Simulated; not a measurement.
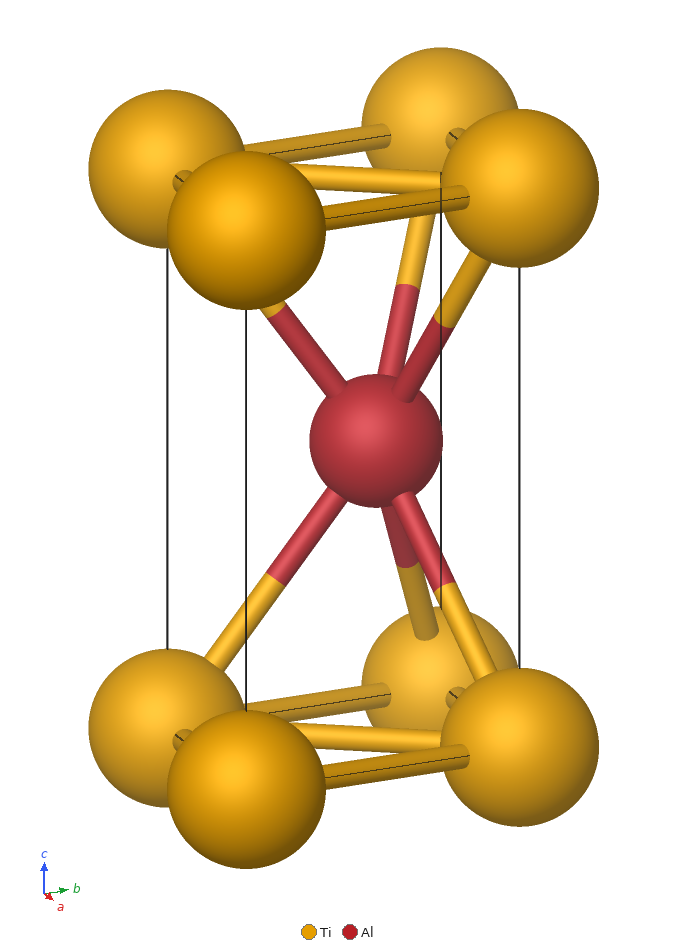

Structure drawing (ball-and-stick), viewed slightly off an axis. The frame is the conventional unit cell; atoms at its boundary are shown with their periodic copies.

TiAl, space group P-6m2 (No. 187), a = 2.95 Å, b = 2.95 Å, c = 4.54 Å, α = 90.00°, β = 90.00°, γ = 120.00°.

Run with DFT LDA, scalar-relativistic, plane waves, PAW and these settings: plane waves up to 420 eV, k-point mesh 21×21×10, Gaussian smearing of 0.15 eV, no spin polarisation.

Is it conducting or gapped at this level?

Answer. No gap: in this calculation bands cross the Fermi level.

Which way would the volume go on relaxing?

Answer. The computed pressure is -7.8 GPa (stretched: it would shrink). The stress isn't hydrostatic: its largest component is 9.5 GPa in size.

The initial geometry was a structure listed in the Materials Project. The cell was then strained or its atoms displaced on purpose. An electronic-structure calculation with the program was run on it.

At this level of theory the cell isn't at rest (stretched, at -8 GPa), so its distances can differ from those at equilibrium, the more so the softer the solid.

Cost: the LDA single point behind this (2 atoms in its input) needed 12 s of wall time on one thread (processor not recorded). The command was `dft run input.yaml --threads 1 --pin off --max-ram 1228MiB --backend cpu --events-out ev --progress --plain --runs-dir out`. The program was a development build.
